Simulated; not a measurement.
# Two runs on SiO₂

System: SiO₂ (Ima2, 12 atoms in the cell).
Method of run 1: Kohn-Sham DFT of a periodic cell, PBE, built-in PAW, no spin polarisation.

The structure derives from an entry of the Crystallography Open Database. Text and figures count atoms from 1; the logs count them from 0 in places.

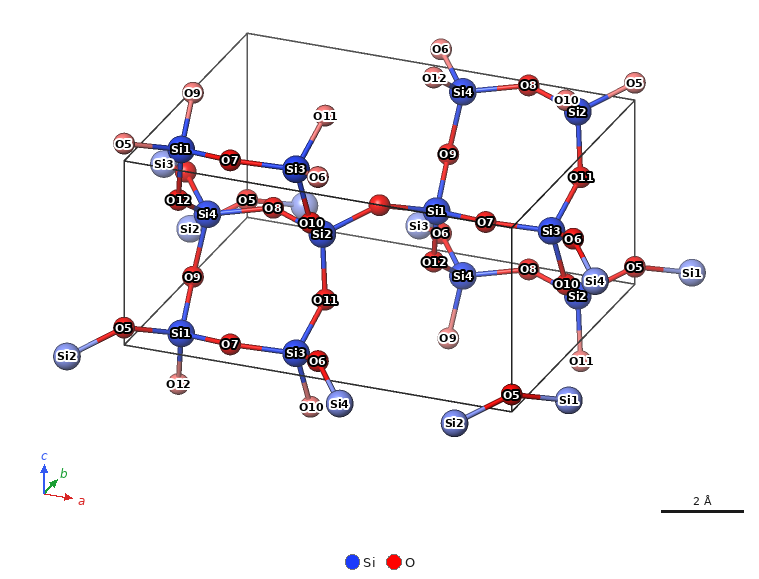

Figure 1. The structure as given in the input (ball-and-stick view of the cell 2 times as large as that of the calculation, set on its symmetry axes, seen at an oblique angle; neighbours outside the cell are drawn fainter; atoms are numbered from 1 in the order of the input). An atom can appear more than once, as a periodic image.

**Input file, run 1**
```yaml
crystal:
  lattice:
    - [-5.1085, 3.97895, 2.47825]
    - [5.1085, -3.97895, 2.47825]
    - [5.1085, 3.97895, -2.47825]
  atoms:
    - { symbol: Si, position: [0.1434, 0.89817, 0.04157] }
    - { symbol: Si, position: [0.8566, 0.10183, 0.95843] }
    - { symbol: Si, position: [0.1434, 0.60183, 0.74523] }
    - { symbol: Si, position: [0.8566, 0.39817, 0.25477] }
    - { symbol: O, position: [0.90569, 0.90569, 0.0] }
    - { symbol: O, position: [0.90569, 0.40569, 0.5] }
    - { symbol: O, position: [0.0339, 0.70843, 0.82547] }
    - { symbol: O, position: [0.88296, 0.20843, 0.17453] }
    - { symbol: O, position: [0.12464, 0.7359, 0.23008] }
    - { symbol: O, position: [0.50582, 0.89456, 0.76992] }
    - { symbol: O, position: [0.12464, 0.39456, 0.88874] }
    - { symbol: O, position: [0.50582, 0.2359, 0.11126] }
hamiltonian:
  xc: pbe
  pseudopotentials: { kind: paw }
kpoints:
  mp_grid: { grid: [6, 6, 6] }
scf:
  occupations: { method: fermi_dirac, width: 0.05 }
output:
  forces: true
  stress: true
  eigenvalues: true
relax:
  f_tol: 0.01
  max_steps: 40
  cell: { stress_tol: 0.05 }
```

Command:
```bash
dft run input.yaml --threads 4 --pin off --max-ram 11264MiB --backend cpu --events-out ev --progress --plain --runs-dir out
```

Hardware: 4 threads of Arm Neoverse V1, 24 GiB of memory available, shared host.

**Output, shortened to warnings, some set-up lines, iterations and results (run 1)**
```
Basis set: ecut = 420 eV, 3965 PW (Γ), exchange–correlation on 96×96×96 points (8 copies of the dense FFT grid, shifted against one another)
Symmetry: 4 space group operations
k-points: 46 of 216 (time reversal used)
Initial density: superposition of atomic densities (neutral atoms: chi_scale 0, normalization atom), corrected by the library's trained network
[...]
SCF iter   1: F=—  HF=-7096.144010 eV  |F-HF|=—  |Δ(HF+E_count)|=         —  Δρ=1.34e-3  dr2=3.64e-3  ethr=1.77e-3  ⟨swp⟩=7.0  Hψ=10802  notcnv=0  defer=76
SCF iter   2: F=—  HF=-7096.149697 eV  |F-HF|=—  |Δ(HF+E_count)|=   5.69e-3  Δρ=6.61e-4  dr2=7.56e-4  ethr=5.69e-6  ⟨swp⟩=2.7  Hψ=4065  notcnv=0  defer=215
SCF iter   3: F=—  HF=-7096.151740 eV  |F-HF|=—  |Δ(HF+E_count)|=   2.04e-3  Δρ=2.54e-4  dr2=1.53e-4  ethr=1.18e-6  ⟨swp⟩=2.3  Hψ=3219  notcnv=0  defer=215
SCF iter   4: F=—  HF=-7096.151757 eV  |F-HF|=—  |Δ(HF+E_count)|=   1.66e-5  Δρ=7.61e-5  dr2=8.95e-6  ethr=2.40e-7  ⟨swp⟩=2.0  Hψ=3043  notcnv=0  defer=215
SCF iter   5: F=—  HF=-7096.151602 eV  |F-HF|=—  |Δ(HF+E_count)|=   1.55e-4  Δρ=2.44e-5  dr2=7.35e-7  ethr=1.40e-8  ⟨swp⟩=2.0  Hψ=3052  notcnv=0  defer=218
[... 113 lines ...]
SCF iter   4: F=—  HF=-7096.325985 eV  |F-HF|=—  |Δ(HF+E_count)|=   1.86e-6  Δρ=1.00e-6  dr2=9.43e-10  ethr=8.85e-11  ⟨swp⟩=2.0  Hψ=3339  notcnv=0
SCF iter   5: F=—  HF=-7096.325985 eV  |F-HF|=—  |Δ(HF+E_count)|=   6.77e-9  Δρ=3.73e-7  dr2=1.49e-10  ethr=1.00e-12  ⟨swp⟩=8.9  Hψ=10275  notcnv=0
SCF iter   6: F=-7096.325985 eV  HF=-7096.325985 eV  |F-HF|=3.27e-11  |Δ(HF+E_count)|=  5.67e-10  Δρ=1.47e-7  dr2=3.74e-11  ethr=1.00e-12  ⟨swp⟩=5.5  Hψ=7122  notcnv=0
SCF 15 converged in 6 iterations: F = -7096.325985 eV  dr2 = 3.74e-11
relax step  15: F+E_penalty+E_count = -7096.32598455 eV  Δ(F+E_penalty+E_count) = -2.953e-3 eV  max|allowed force component| = 4.675e-4 eV/Å  Δτ_max = 0.0000 Å  P = +0.008 …
basis re-selected at this cell: Δ(F+E_penalty+E_count) = -2.953e-3 eV, ΔP = +0.007 GPa vs the last step (what re-selecting the basis moved, of the pressure what is left beyond the Pulay correction that the steps carried, after the strain that the cell walked since its last selection, with what the …
SCF converged after 6 iterations
Free energy (F): -7096.325985 eV
Harris-Foulkes:  -7096.325985 eV  (|F-HF|=3.27e-11)
Internal energy: -7096.325985 eV  (E = F + TS)
E sigma→0 (E₀):  -7096.325985 eV
Fermi energy:    2.226455 eV
--- Per-component energies (eV) ---
  E_band       = -477.846263
  E_kinetic    = 1605.397879
  E_local      = -5985.008005  (includes V_loc(G=0)·N_el)
  E_nonlocal   = 479.309632
  E_hartree    = 2337.234238
  E_xc         = -815.375047
  E_vxc        = -946.176484  (∫ρ·V_xc dr)
  E_paw        = -3324.500546  (= ΣΔE_a)
  E_vpaw       = -305.858245  (= ΣTr[D̂ρ^β])
  E_aug_tail   = 0.020772  (compensation charges beyond the density's cutoff)
  E_ewald      = -1393.404907
  E_smearing   = -0.000000  (= −TS)
  E_closure    = 0.000000  (closes the sum)
  Σ components = -7096.325985   (vs F -7096.325985, Δ=0.00e0)
--- Forces (eV/Å), atoms counted from 1 ---
  atom   1  Si    -0.00046748    -0.00026148     0.00004253
  atom   2  Si     0.00046748     0.00026148     0.00004253
  atom   3  Si     0.00046748    -0.00026148     0.00004253
  atom   4  Si    -0.00046748     0.00026148     0.00004253
  atom   5  O     -0.00000000     0.00000000     0.00009506
  atom   6  O      0.00000000     0.00000000     0.00009506
  atom   7  O      0.00000000     0.00006217     0.00002348
  atom   8  O      0.00000000    -0.00006217     0.00002348
  atom   9  O      0.00036549     0.00002031    -0.00010189
  atom  10  O     -0.00036549    -0.00002031    -0.00010189
  atom  11  O     -0.00036549     0.00002031    -0.00010189
  atom  12  O      0.00036549    -0.00002031    -0.00010189
  max |Σ_I F_I| component: 3.38e-7 eV/Å
--- Stress (GPa, compression-positive) ---
       -0.040736       0.000000       0.000000
        0.000000       0.049723       0.000000
        0.000000       0.000000       0.013887
  P = ⅓ Tr σ = 0.0076 GPa (0.076 kbar)
--- Relaxed structure (12 steps of the walk, 12 accepted, 3 SCFs on fresh bases) ---
[...]
```

The input of run 2 differs as follows (lines with − go, lines with + come):
```diff
+  dispersion: d4
```

What does this change do to the results?

The total energies belong to different models, so their difference says nothing on which is more stable or more accurate. The gap on the mesh goes from 5.62 to 5.67 eV. The volume per atom goes from 18.40 to 17.80 Å³. The SCF takes 83 iterations over all geometry steps against 93.

**Output, shortened to warnings, some set-up lines, iterations and results (run 2)**
```
Basis set: ecut = 420 eV, 3965 PW (Γ), exchange–correlation on 96×96×96 points (8 copies of the dense FFT grid, shifted against one another)
Symmetry: 4 space group operations
k-points: 46 of 216 (time reversal used)
Initial density: superposition of atomic densities (neutral atoms: chi_scale 0, normalization atom), corrected by the library's trained network
[...]
SCF iter   1: F=—  HF=-7097.725993 eV  |F-HF|=—  |Δ(HF+E_count)|=         —  Δρ=1.34e-3  dr2=3.64e-3  ethr=1.77e-3  ⟨swp⟩=7.0  Hψ=10802  notcnv=0  defer=76
SCF iter   2: F=—  HF=-7097.731679 eV  |F-HF|=—  |Δ(HF+E_count)|=   5.69e-3  Δρ=6.61e-4  dr2=7.56e-4  ethr=5.69e-6  ⟨swp⟩=2.7  Hψ=4065  notcnv=0  defer=215
SCF iter   3: F=—  HF=-7097.733723 eV  |F-HF|=—  |Δ(HF+E_count)|=   2.04e-3  Δρ=2.54e-4  dr2=1.53e-4  ethr=1.18e-6  ⟨swp⟩=2.3  Hψ=3219  notcnv=0  defer=215
SCF iter   4: F=—  HF=-7097.733740 eV  |F-HF|=—  |Δ(HF+E_count)|=   1.66e-5  Δρ=7.61e-5  dr2=8.95e-6  ethr=2.40e-7  ⟨swp⟩=2.0  Hψ=3043  notcnv=0  defer=215
SCF iter   5: F=—  HF=-7097.733585 eV  |F-HF|=—  |Δ(HF+E_count)|=   1.55e-4  Δρ=2.44e-5  dr2=7.35e-7  ethr=1.40e-8  ⟨swp⟩=2.0  Hψ=3052  notcnv=0  defer=218
[... 99 lines ...]
SCF iter   4: F=—  HF=-7097.803375 eV  |F-HF|=—  |Δ(HF+E_count)|=   2.11e-6  Δρ=8.76e-7  dr2=6.78e-10  ethr=6.37e-11  ⟨swp⟩=2.0  Hψ=3387  notcnv=0
SCF iter   5: F=—  HF=-7097.803375 eV  |F-HF|=—  |Δ(HF+E_count)|=   7.53e-9  Δρ=3.32e-7  dr2=1.20e-10  ethr=1.00e-12  ⟨swp⟩=8.6  Hψ=10034  notcnv=0
SCF iter   6: F=-7097.803375 eV  HF=-7097.803375 eV  |F-HF|=2.18e-11  |Δ(HF+E_count)|=  4.75e-10  Δρ=1.15e-7  dr2=2.17e-11  ethr=1.00e-12  ⟨swp⟩=4.7  Hψ=6446  notcnv=0
SCF 13 converged in 6 iterations: F = -7097.803375 eV  dr2 = 2.17e-11
relax step  13: F+E_penalty+E_count = -7097.80337519 eV  Δ(F+E_penalty+E_count) = -3.639e-3 eV  max|allowed force component| = 5.074e-3 eV/Å  Δτ_max = 0.0000 Å  P = +0.013 …
basis re-selected at this cell: Δ(F+E_penalty+E_count) = -3.639e-3 eV, ΔP = +0.008 GPa vs the last step (what re-selecting the basis moved, of the pressure what is left beyond the Pulay correction that the steps carried, after the strain that the cell walked since its last selection, with what the …
SCF converged after 6 iterations
Free energy (F): -7097.803375 eV
Harris-Foulkes:  -7097.803375 eV  (|F-HF|=2.18e-11)
Internal energy: -7097.803375 eV  (E = F + TS)
E sigma→0 (E₀):  -7097.803375 eV
Fermi energy:    2.448973 eV
--- Per-component energies (eV) ---
  E_band       = -464.768119
  E_kinetic    = 1606.451189
  E_local      = -5885.027384  (includes V_loc(G=0)·N_el)
  E_nonlocal   = 479.772622
  E_hartree    = 2293.374317
  E_xc         = -816.004827
  E_vxc        = -946.977592  (∫ρ·V_xc dr)
  E_paw        = -3324.416334  (= ΣΔE_a)
  E_vpaw       = -305.756084  (= ΣTr[D̂ρ^β])
  E_aug_tail   = 0.020701  (compensation charges beyond the density's cutoff)
  E_ewald      = -1450.473401
  E_disp       = -1.500258  (pairwise vdW)
  E_smearing   = -0.000000  (= −TS)
  E_closure    = 0.000000  (closes the sum)
  Σ components = -7097.803375   (vs F -7097.803375, Δ=0.00e0)
--- Forces (eV/Å), atoms counted from 1 ---
  atom   1  Si    -0.00100500    -0.00507388    -0.00177655
  atom   2  Si     0.00100500     0.00507388    -0.00177655
  atom   3  Si     0.00100500    -0.00507388    -0.00177655
  atom   4  Si    -0.00100500     0.00507388    -0.00177655
  atom   5  O     -0.00000000     0.00000000    -0.00233181
  atom   6  O      0.00000000     0.00000000    -0.00233181
  atom   7  O      0.00000000     0.00360143    -0.00076312
  atom   8  O      0.00000000    -0.00360143    -0.00076312
  atom   9  O      0.00068981    -0.00025337     0.00332399
  atom  10  O     -0.00068981     0.00025337     0.00332399
  atom  11  O     -0.00068981    -0.00025337     0.00332399
  atom  12  O      0.00068981     0.00025337     0.00332399
  max |Σ_I F_I| component: 1.21e-7 eV/Å
--- Stress (GPa, compression-positive) ---
       -0.040816       0.000000       0.000000
        0.000000       0.041753       0.000000
        0.000000       0.000000       0.038236
  P = ⅓ Tr σ = 0.0131 GPa (0.131 kbar)
--- Relaxed structure (10 steps of the walk, 10 accepted, 3 SCFs on fresh bases) ---
[...]
```

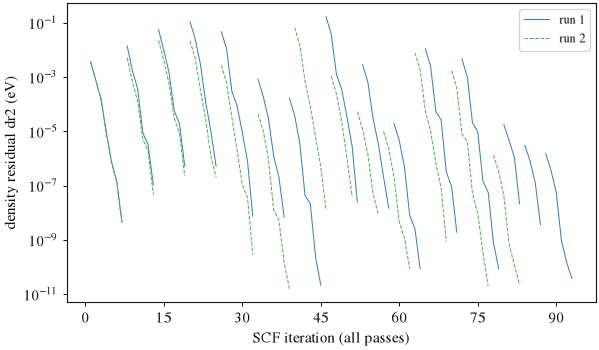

Figure 2. Convergence of the two runs: density residual dr2 against the SCF iteration. A break in a curve parts two SCF passes. Run 1 takes 93 iterations in all, and run 2 takes 83.

**The two runs side by side**

| quantity | run 1 | run 2 |
| --- | --- | --- |
| outcome | converged | converged |
| free energy per atom (eV) | −591.3605 | −591.4836 |
| gap on the mesh (eV) | 5.62 | 5.67 |
| pressure (GPa) | 0.01 | 0.01 |
| volume per atom (Å³) | 18.40 | 17.80 |
| largest force (eV/Å) | 0.001 | 0.005 |
| SCF iterations | 93 | 83 |
| irreducible k-points | 46 | 46 |
| wall time (shared host) | 3.2 min | 2.7 min |
